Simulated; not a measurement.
# Single-point calculation, with input and output: Al₂Au

Al₂Au (slab, 9 atoms in the cell), computed with DFT PBE, scalar-relativistic, plane waves, PAW, no spin polarisation.

The structure derives from an entry of the Crystallography Open Database. It belongs to a series of runs on one base structure; here: (1 1 1) slab cut from the bulk. Figures and captions count atoms from 1; the log counts them from 0 in places.

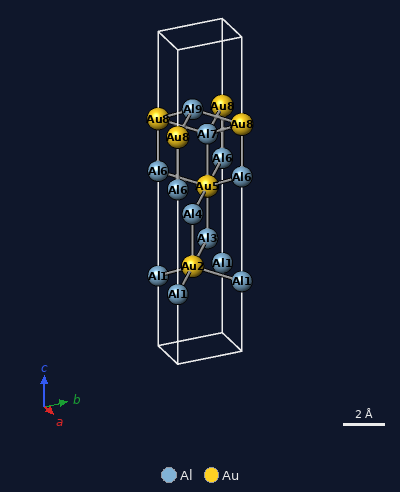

The structure as given in the input (ball-and-stick view of the cell of the calculation, with the vacuum cut short, seen slightly off an axis; atoms are numbered from 1 in the order of the input).

The input:
```yaml
crystal:
  lattice:
    - [4.2856189452, 0.0, 0.0]
    - [-2.1428094726, 3.7114548774, 0.0]
    - [0.0, 0.0, 23.7479830397]
  atoms:
    - { symbol: Al, position: [0.0, 0.0, 0.3158162943] }
    - { symbol: Au, position: [0.6666666667, 0.3333333333, 0.3526530354] }
    - { symbol: Al, position: [0.3333333333, 0.6666666667, 0.3894897766] }
    - { symbol: Al, position: [0.6666666667, 0.3333333333, 0.4631632589] }
    - { symbol: Au, position: [0.3333333333, 0.6666666667, 0.5] }
    - { symbol: Al, position: [0.0, 0.0, 0.5368367411] }
    - { symbol: Al, position: [0.3333333333, 0.6666666667, 0.6105102234] }
    - { symbol: Au, position: [0.0, 0.0, 0.6473469646] }
    - { symbol: Al, position: [0.6666666667, 0.3333333333, 0.6841837057] }
basis:
  ecutwfc: 420
kpoints:
  mp_grid: { grid: [9, 9, 1] }
hamiltonian:
  xc: pbe
scf:
  occupations: { method: gaussian, width: 0.1 }
output:
  forces: true
  stress: true
  eigenvalues: true
  write_density: true
  write_potential: true
  elf: true
  volumetric_format: npy
efield:
  axis: 3
  dipole_correction: true
  ramp_width: 0.04
```

Machine: 2 threads of Intel Xeon (Sapphire Rapids), 64 GiB of memory available, shared host.

Launched with:
```bash
dft run input.yaml --threads 2 --pin off --max-ram 4096MiB --backend cpu --events-out ev --progress --plain --runs-dir out
```

Output:
```
Engine: dft, x86_64-unknown-linux-gnu
Pseudopotentials: kind: paw
Pseudopotential: Al, paw, valence charge 3, recommended cutoff 420 eV (normal), Al.paw
Pseudopotential: Au, paw, valence charge 19, recommended cutoff 420 eV (normal), Au.paw
Functional definition: PBE
  parameter kappa = 0.804
  parameter beta = 0.06672455060314922
  exchange = pbe_x(kappa = kappa, mu = beta*pi^2/3)
  correlation = pbe_c(beta = beta)
Crystal: 9 atoms, lattice volume = 377.733 Å³
Basis set: ecut = 420 eV, 7345 PW (Γ), exchange–correlation on 60×60×320 points (8 copies of the dense FFT grid, shifted against one another)
Bands: 47, of which v1, the nominal top of the filled ones, is band 38 counted from 1 (37 counted from 0)
Symmetry: 6 space group operations
k-points: 12 of 81 (time reversal used)
Non-local potential: Al, projectors of the file, l = 0: 2, l = 1: 2, l = 2: 1
Non-local potential: Au, projectors of the file, l = 0: 3, l = 1: 2, l = 2: 2, l = 3: 1
PAW form: soft (Blöchl's): semilocal exchange-correlation on the pseudo side does not see the compensation charge
PAW one-centre angular grid: Al, 110 points (default); XC on 64 Gauss nodes
PAW one-centre angular grid: Au, 590 points (default); XC on 64 Gauss nodes
Initial density: superposition of atomic densities (neutral atoms: chi_scale 0, normalization atom), corrected by the library's trained network
Initial wavefunctions: pseudopotential atomic-orbital guess
Functional: x = pbe(κ = 0.804, μ = 0.2195149727645171), c = pbe(β = 0.06672455060314922)
SCF iter   1: F=—  HF=-42674.741217 eV  |F-HF|=—  |Δ(HF+E_count)|=         —  Δρ=2.20e-3  dr2=1.19e-1  ethr=1.77e-3  p=0.000 e·Å  D=7.01e-14 V/Å  ΔV_dip=-0.00 eV  dr2_dipole=2.89e-7  V_vac-E_F(+/−)=4.28/4.28 eV  ⟨swp⟩=10.4  Hψ=2762  notcnv=0  defer=2
efield: sawtooth ramp at fractional position 0.9800 (placed from the atoms, in the widest stretch of the axis that holds none; the zero of the levels goes with the place), width 0.0400; the density the first Hamiltonian is built on has a dipole p = 0.000 e·Å; the dipole correction subtracts the counter field D = 7.01e-14 V/Å, which shifts the + side's vacuum level by -0.00 eV against the − side's; the planar-averaged density in the ramp window peaks in size at 5.4e-5 e/Å³
preconditioner: auto → LDOS  [metal: Δε(μ)=0.080 eV  Ē_g=7.659 eV  σ=0.100 eV  W_gap=0.42  n_scr=68 (ndim 8)  ℏωp=13.6 eV  f_vac=0.489  D(μ)=5.74/eV (n_scr^D=12)  β→1.0]
SCF iter   2: F=—  HF=-42674.743628 eV  |F-HF|=—  |Δ(HF+E_count)|=   2.41e-3  Δρ=1.73e-3  dr2=2.17e-2  ethr=1.59e-4  p=0.000 e·Å  D=8.36e-6 V/Å  ΔV_dip=-0.00 eV  dr2_dipole=2.41e-8  V_vac-E_F(+/−)=4.22/4.22 eV  ⟨swp⟩=2.1  Hψ=933  notcnv=0  defer=30
SCF iter   3: F=—  HF=-42674.743487 eV  |F-HF|=—  |Δ(HF+E_count)|=   1.42e-4  Δρ=1.57e-3  dr2=1.92e-2  ethr=2.89e-5  p=0.000 e·Å  D=3.78e-6 V/Å  ΔV_dip=-0.00 eV  dr2_dipole=5.19e-8  V_vac-E_F(+/−)=4.23/4.23 eV  ⟨swp⟩=2.3  Hψ=984  notcnv=0  defer=30
SCF iter   4: F=—  HF=-42674.740452 eV  |F-HF|=—  |Δ(HF+E_count)|=   3.03e-3  Δρ=2.34e-4  dr2=5.36e-4  ethr=2.56e-5  p=0.000 e·Å  D=2.98e-6 V/Å  ΔV_dip=-0.00 eV  dr2_dipole=1.75e-8  V_vac-E_F(+/−)=4.22/4.22 eV  ⟨swp⟩=2.2  Hψ=842  notcnv=0  defer=30
SCF iter   5: F=—  HF=-42674.740428 eV  |F-HF|=—  |Δ(HF+E_count)|=   2.40e-5  Δρ=1.23e-4  dr2=1.08e-4  ethr=7.15e-7  p=0.000 e·Å  D=1.70e-6 V/Å  ΔV_dip=-0.00 eV  dr2_dipole=2.80e-9  V_vac-E_F(+/−)=4.23/4.23 eV  ⟨swp⟩=2.4  Hψ=916  notcnv=0  defer=30
SCF iter   6: F=—  HF=-42674.740418 eV  |F-HF|=—  |Δ(HF+E_count)|=   9.75e-6  Δρ=3.23e-5  dr2=1.43e-5  ethr=1.43e-7  p=0.000 e·Å  D=1.03e-6 V/Å  ΔV_dip=-0.00 eV  dr2_dipole=1.28e-9  V_vac-E_F(+/−)=4.23/4.23 eV  ⟨swp⟩=2.3  Hψ=861  notcnv=0  defer=30
SCF iter   7: F=—  HF=-42674.739979 eV  |F-HF|=—  |Δ(HF+E_count)|=   4.39e-4  Δρ=1.02e-5  dr2=7.19e-7  ethr=1.91e-8  p=0.000 e·Å  D=4.21e-7 V/Å  ΔV_dip=-0.00 eV  dr2_dipole=1.72e-10  V_vac-E_F(+/−)=4.23/4.23 eV  ⟨swp⟩=2.2  Hψ=856  notcnv=0  defer=30
SCF iter   8: F=-42674.739980 eV  HF=-42674.739980 eV  |F-HF|=2.13e-8  |Δ(HF+E_count)|=   3.17e-7  Δρ=2.01e-6  dr2=3.30e-8  ethr=1.33e-10  p=0.000 e·Å  D=2.32e-7 V/Å  ΔV_dip=-0.00 eV  dr2_dipole=4.03e-11  V_vac-E_F(+/−)=4.23/4.23 eV  ⟨swp⟩=23.2  Hψ=5201  notcnv=0
SCF 1 converged in 8 iterations: F = -42674.739980 eV  dr2 = 3.30e-8
  greatest PAW one-centre occupation: 1.000 electrons in one spin orbital (limit 2), on the Au atom at site 4 (counted from 0), in its partial waves of l = 0
```

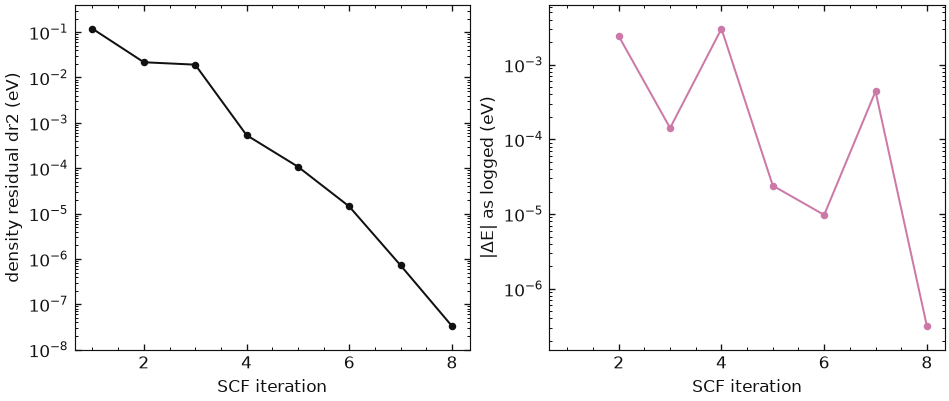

Convergence of the self-consistent field: density residual dr2 and size of the energy change against the SCF iteration. The residual falls at every step.

```
WARN: The input density's exchange-correlation potential varies sharply where the density is thin. Do not read a vacuum level from v_tot or v_xc, or from such a field of the output density. On a cell that repeats whose density bears no net charge and no dipole along the vacuum's axis use v_es (v_loc + v_h of the components); under efield.dipole_correction with no amplitude use v_es + v_field, which holds any external_charges[].barrier, or the levels of the report's work_function block, which leave it out; under a non-zero efield.amplitude the vacuum is tilted and has no level; on a cell that repeats and bears such a dipole with no correction it is tilted too, and efield.dipole_correction with no amplitude gives each side of its ramp a level where efield: is served; in a cell that repeats whose density bears a net charge (total_charge, or a fill off its count) it is curved and has none; of a slab under crystal.periodic whose density bears no net charge use v_es, which has a level on each side, short of where the two are joined; of another it falls or rises all the way out and has none; of a slab beside external_charges read slab_vacuum_level instead, which it has where they leave it neutral. The grid or the basis barely resolves most such structure, and the values can differ between equally converged runs; as a rule a tighter scf.convergence.dr2_threshold does not remove it. Where the density itself ripples (under the LDA too) a higher basis.ecutwfc lessens it. The files hold the spikes' plane waves up to the density's cutoff. Files: v_tot and the like, and their columns of v_z.tsv (output.write_potential); v_xc and the like, and their columns of v_comp_z.tsv (output.write_potential_components); where files of the output density stand in their place, no point of their own thin density is over the threshold below, and this is of outcome.potential() and, of a run that writes arrays (npy), the arrays of these names. Measured: with its Gaussian average of σ = 0.25 Å subtracted twice, the exchange-correlation potential is over 0.1 eV at 4 of the grid points where the equally averaged density (valence and model cores) is under 1e-3 e/Å³, and 0.203 eV at the most among them, at an averaged density of 1.6e-6 e/Å³. See output.write_potential in the manual, Limitations
SCF converged after 8 iterations
Free energy (F): -42674.739980 eV
Harris-Foulkes:  -42674.739980 eV  (|F-HF|=2.13e-8)
Internal energy: -42674.711101 eV  (E = F + TS)
E sigma→0 (E₀):  -42674.725540 eV
Entropy (-TS):   -0.028879 eV (-3.209 meV/atom)
Fermi energy:    2.410351 eV
Dipole field:    D = -0.000006 V/Å  (p = -0.000012 e·Å, saw-weighted, corrected)
Work function:   Φ+ = 4.2284 eV   Φ− = 4.2282 eV
Levels:          The Fermi level and band energies are counted from a zero that moves with the ramp; work functions are not
--- Per-component energies (eV) ---
  E_band       = -1756.724097
  E_kinetic    = 1940.089358
  E_local      = -50637.707917  (includes V_loc(G=0)·N_el)
  E_nonlocal   = 268.286295
  E_hartree    = 24383.489148
  E_xc         = -922.132800
  E_vxc        = -999.226772  (∫ρ·V_xc dr)
  E_paw        = -31915.381986  (= ΣΔE_a)
  E_vpaw       = -1095.120078  (= ΣTr[D̂ρ^β])
  E_aug_tail   = 0.004227  (compensation charges beyond the density's cutoff)
  E_efield     = 0.000000  (sawtooth field / dipole correction)
  E_vefield    = 0.000000  (∫n·V_field dr)
  E_ewald      = 14208.642575
  E_smearing   = -0.028879  (= −TS)
  E_closure    = 0.000000  (closes the sum)
  Σ components = -42674.739980   (vs F -42674.739980, Δ=0.00e0)
--- Forces (eV/Å), atoms counted from 1 ---
  atom   1  Al     0.00000000    -0.00000000     0.43001932
  atom   2  Au    -0.00000000    -0.00000000    -0.24406465
  atom   3  Al     0.00000000    -0.00000000    -0.13065560
  atom   4  Al     0.00000000     0.00000000    -0.14628602
  atom   5  Au     0.00000000    -0.00000000     0.00000015
  atom   6  Al     0.00000000    -0.00000000     0.14628585
  atom   7  Al     0.00000000     0.00000000     0.13065604
  atom   8  Au     0.00000000     0.00000000     0.24406654
  atom   9  Al    -0.00000000     0.00000000    -0.43001936
  max |Σ_I F_I| component: 2.29e-6 eV/Å
--- Stress (GPa, compression-positive) ---
       -0.642424      -0.000000      -0.000000
       -0.000000      -0.642424      -0.000000
       -0.000000      -0.000000      -0.471604
  P = ⅓ Tr σ = -0.5855 GPa (-5.855 kbar)
--- Band table (eV; the first three rows and the last of 12) ---
  k-point 0: bands = ["-104.6177", "-104.2917", "-104.2917", "-56.0065", "-56.0065", "-56.0017", "-55.7095", "-55.7095", "-55.7095", "-55.7095", "-55.6167", "-55.6167", "-7.5665", "-6.7329", "-6.0041", "-3.9908", "-3.8676", "-3.8676", "-3.8326", "-3.5684", "-3.5684", "-3.5615", "-3.5615", "-3.0192", "-3.0192", "-2.6545", "-2.6545", "-2.6333", "-2.6199", "-2.6199", "-1.8402", "-0.1625", "2.0338", "3.2634", "3.2634", "4.2950", "4.2950", "4.6317", "4.8602", "5.1932", "5.1932", "5.3868", "5.7586", "6.0240", "6.3621", "6.3621", "6.3975"]
  k-point 1: bands = ["-104.6177", "-104.2917", "-104.2917", "-56.0066", "-56.0065", "-56.0017", "-55.7095", "-55.7095", "-55.7095", "-55.7095", "-55.6167", "-55.6167", "-7.4254", "-6.5906", "-5.8574", "-4.0354", "-4.0022", "-3.8225", "-3.7645", "-3.5817", "-3.5592", "-3.5143", "-3.5055", "-3.0266", "-3.0255", "-2.7409", "-2.6881", "-2.6528", "-2.6202", "-2.5705", "-1.6534", "-0.0501", "1.9917", "2.1775", "2.8215", "3.0295", "3.8252", "3.9661", "4.6417", "4.7932", "4.8263", "5.1982", "5.7331", "6.0375", "6.5023", "6.5613", "6.6240"]
  k-point 2: bands = ["-104.6177", "-104.2917", "-104.2917", "-56.0068", "-56.0066", "-56.0017", "-55.7098", "-55.7098", "-55.7095", "-55.7095", "-55.6167", "-55.6167", "-7.0135", "-6.1790", "-5.4375", "-4.2093", "-4.0595", "-3.8609", "-3.7132", "-3.5867", "-3.4953", "-3.3742", "-3.3569", "-3.0640", "-3.0219", "-2.8352", "-2.7602", "-2.6493", "-2.6094", "-2.5539", "-1.2297", "0.0107", "0.4867", "1.2682", "1.8416", "2.0280", "2.5400", "2.9863", "3.8768", "4.0852", "4.6761", "4.7382", "5.7412", "5.8981", "6.2920", "6.7091", "6.9040"]
  k-point 11: bands = ["-104.6177", "-104.2917", "-104.2917", "-56.0070", "-56.0070", "-56.0016", "-55.7100", "-55.7100", "-55.7100", "-55.7100", "-55.6167", "-55.6166", "-4.9373", "-4.6194", "-4.6194", "-4.1579", "-3.8962", "-3.8962", "-3.5580", "-3.5580", "-3.3265", "-3.2096", "-3.0592", "-3.0592", "-2.9535", "-2.9535", "-2.8903", "-2.6921", "-2.6792", "-2.6792", "-1.5539", "-1.3737", "-1.3737", "-0.8002", "-0.8002", "-0.6634", "1.4179", "2.2198", "2.2198", "3.3452", "3.3452", "5.2803", "5.9014", "5.9014", "6.5427", "7.8126", "7.9036"]
```

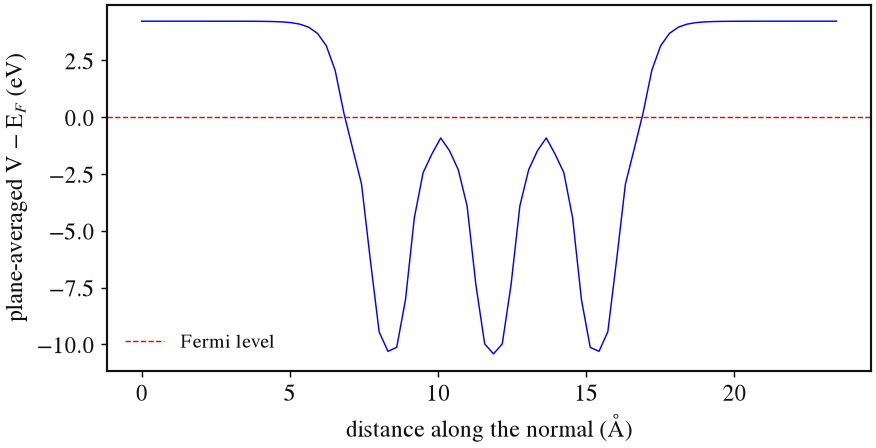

Plane average of the electrostatic potential energy of an electron across the cell, from the Fermi level. The vacuum level lies 4.23 eV above the Fermi level.

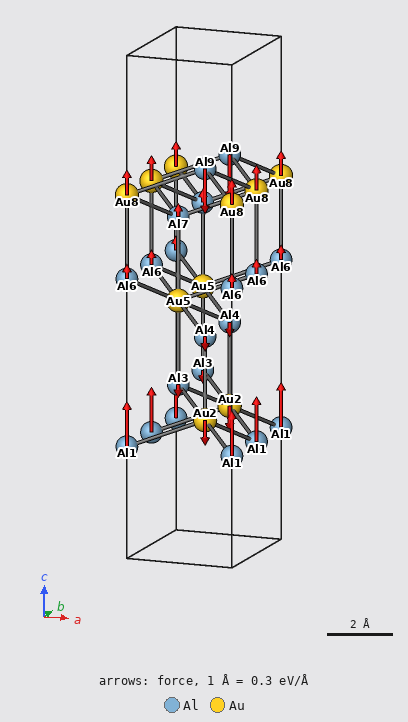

Forces on the atoms as red arrows (ball-and-stick view of the 1 × 2 repeat of the cell, with the vacuum cut short, seen slightly off an axis; atoms are numbered from 1 in the order of the input). The largest act on Al1, Al9 (0.43 eV/Å); Au2, Au8 (0.24 eV/Å); Al4, Al6 (0.15 eV/Å); Al3, Al7 (0.13 eV/Å). The geometry is not a stationary point of this energy.

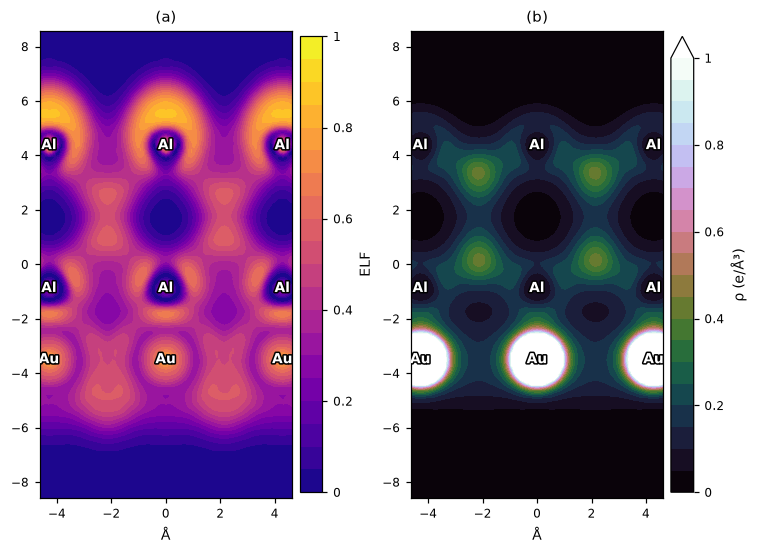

(a) ELF; (b) valence electron density on the (010) plane of the calculation cell, a cut from vacuum to vacuum. The plane passes through Au and Al nuclei. Al–Au (2.62 Å): ρ at the midpoint is about 0.4 e/Å³; the ELF is about 0.50 at the midpoint; no shared electron pair. The density dies away to nearly zero in the vacuum. The strong features right at Au lie inside the PAW spheres (semicore, d or f shells) and say nothing about bonding. The plotted fields are those of the smooth pseudo-waves, so they aren't physical inside the PAW spheres.

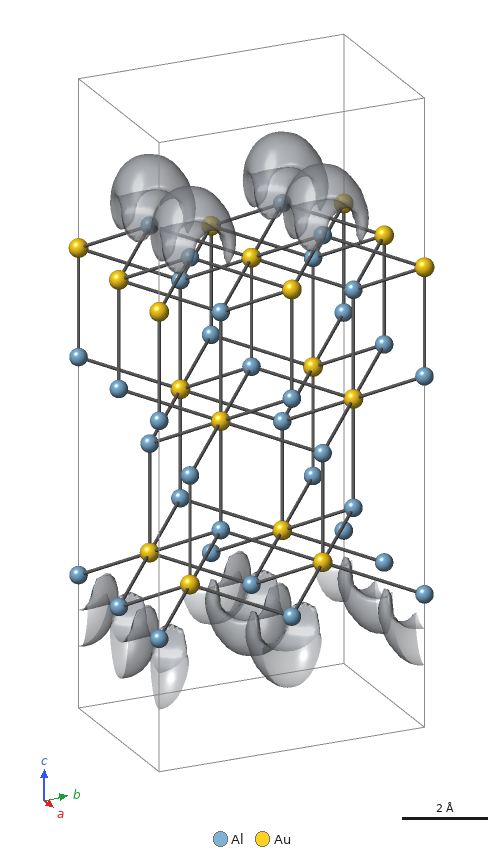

Isosurface of the ELF at 0.75 (grey), seen slightly off an axis. Core shells and regions of very low density are left out. Sticks mark near contacts. Counts are for one cell; the picture repeats the cell along the surface. Profiles from the grid: Al–Au (2.62 Å): the ELF is about 0.45 at the midpoint; no shared electron pair.

Results in brief:

```csv
quantity,value
outcome,converged
electrons treated,75
free energy,−42674.7400 eV
"work function, top face",4.23 eV
"work function, bottom face",4.23 eV
Fermi energy,2.410 eV
gap on the k-point mesh,none (metallic)
work function (upper face),4.23 eV
largest force (length of the vector),0.430 eV/Å
wall time,12 s (CPU time 21 s)
peak memory,0.65 GiB
```

Remarks:

Warnings of the run: the exchange-correlation potential is rough where the density is thin. Spin–orbit coupling is left out, which matters for Au.
